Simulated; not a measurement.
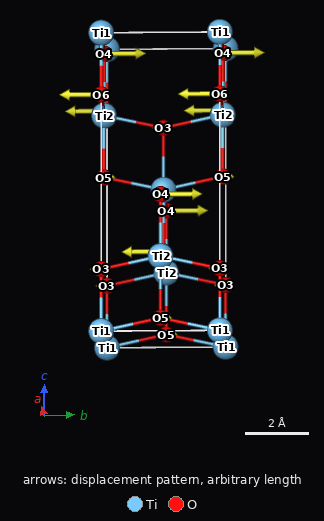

One vibrational mode of solid TiO2 at the zone centre. The yellow arrows are the displacements of the atoms (eigenvector over the root of the mass), of arbitrary overall length and sign. Style: ball-and-stick. Shown: the conventional cell (2 times the calculation's cell), from a free direction. Lengths and directions refer to the drawn axes.

These are results of DFT r2SCAN, scalar-relativistic, plane waves, PAW, not measurements.

Input file:
```yaml
crystal:
  lattice:
    - [-1.8889722131, 1.8889722131, 4.7913989082]
    - [1.8889722131, -1.8889722131, 4.7913989082]
    - [1.8889722131, 1.8889722131, -4.7913989082]
  atoms:
    - { symbol: Ti, position: [0.0, 0.0, 0.0] }
    - { symbol: Ti, position: [0.75, 0.25, 0.5] }
    - { symbol: O, position: [0.2073045411, 0.2073045411, 0.0] }
    - { symbol: O, position: [0.9573045411, 0.4573045411, 0.5] }
    - { symbol: O, position: [0.5426954589, 0.0426954589, 0.5] }
    - { symbol: O, position: [0.7926954589, 0.7926954589, 0.0] }
basis:
  ecutwfc: 500
kpoints:
  mp_grid: { grid: [8, 8, 8] }
hamiltonian:
  xc: r2scan
scf:
  occupations: { method: gaussian, width: 0.05 }
output:
  eigenvalues: true
phonons:
  method: fd
  supercell: [1, 1, 1]
  amplitude: 0.02
  eigenvectors: true
  dielectric: false
```

Command:
```bash
dft run input.yaml --threads 2 --pin off --max-ram 5120MiB --backend cpu --events-out ev --progress --plain --runs-dir out
```

Frequencies are those without the non-analytic (LO–TO) term.

Give the symmetry, activity and frequency of this mode.

This is the E_g mode (doubly degenerate; one member of the set is drawn) at 184 cm⁻¹, optical level 2 of 10, counted from below, Raman-active by symmetry. The Ti atoms hardly move; atoms of one kind move against one another, with no net shift of their sublattice; it mainly bends the O–Ti bonds.

Run time: the r2SCAN phonon run behind this took 12 min of wall time on 2 threads of AMD EPYC (Zen 3), with a peak memory of 1.8 GiB. The host was shared, so the time is rough. The program was a development build.
